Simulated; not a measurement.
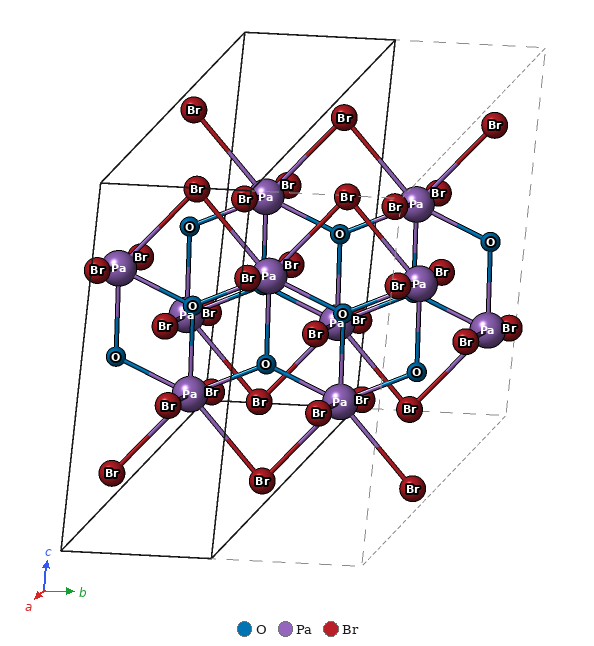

Ball-and-stick representation of a periodic structure, projected slightly off an axis. The structure is repeated 1×2×1 times; solid lines mark one conventional unit cell.

Describe the crystal.

It has the composition PaBr3O. It belongs to space group C2/m (No. 12) and has a base-centred monoclinic lattice. With Z = 4, the cell contains 4 Pa, 12 Br, 4 O. O bonds to three Pa in a distorted trigonal planar arrangement. Pa bonds to four Br and three O. Br takes three kinds of site: 4i with one Pa; 4i with two Pa in a bent arrangement; 4i with one Pa. The bonds build PaBr3O chains along [010].

The cell started as a structure as deposited in the Crystallography Open Database, scaled to 97.5 % of the listed volume. What is shown is the relaxed result from DFT, PAW plane waves, r2SCAN+U.

Run time: the run behind this (10 atoms in its input) needed 16 min on 2 threads of Arm Neoverse V1, with a peak memory of 1.9 GiB. The host was shared with other jobs. The program was a development build.
